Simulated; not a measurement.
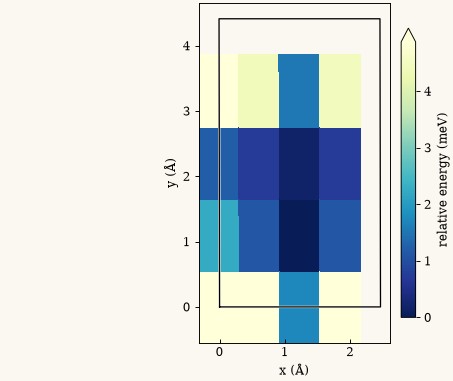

Energy landscape of CO on a C(111) slab cut from the C2/m phase, its upper half relaxed before the scan (16 atoms of substrate and one adsorbate in a 2 × 1 cell). CO (O end down) is moved over the surface cell at a fixed height above a rigid substrate; the origin of the map has the adsorbate above C15; the height is held at 3.20 Å. Places are given modulo a cell vector. The map is drawn in real space over the plane of the surface. The grid has 4 × 4 points. Places are given in fractions of the 1 × 1 surface cell. Energies: meV, counted from the lowest grid point. At a fixed height the lowest place need not be the adsorption site. Level of theory: DFT PBE+D3(BJ), scalar-relativistic, plane waves, PAW. Settings: cutoff 420 eV, k-mesh 6×6×1, gaussian smearing 0.05 eV, no spin polarisation.

Drawn: one coloured cell a grid point, the outline of one cell of the plane, one colour for all values above the top of the scale. 

**Where are the lowest and the highest points?**

The lowest grid point is at (2/4, 1/4) of the cell vectors. The highest grid point, the top site over a surface C atom, (0/4, 0/4) of the cell vectors, lies 10.4 meV above the lowest.

Grid values (meV):

```
second ↓, first →   0/4  1/4  2/4  3/4
              3/4   7.3  4.4  1.5  4.4
              2/4   1.2  0.7  0.2  0.7
              1/4   2.2  1.1  0.0  1.1
              0/4  10.4  6.0  1.7  6.0
```

Each point was launched as `dft run input.yaml --threads 1 --pin off --max-ram 3072MiB --backend cpu --events-out ev --progress --plain --runs-dir out`. The whole map (16 points run) took 21 min on 1 thread of Intel(R) Xeon(R) Platinum 8259CL CPU @ 2.50GHz (Skylake/Cascade Lake), with other jobs on the host.

PAW datasets: the set soft_1.
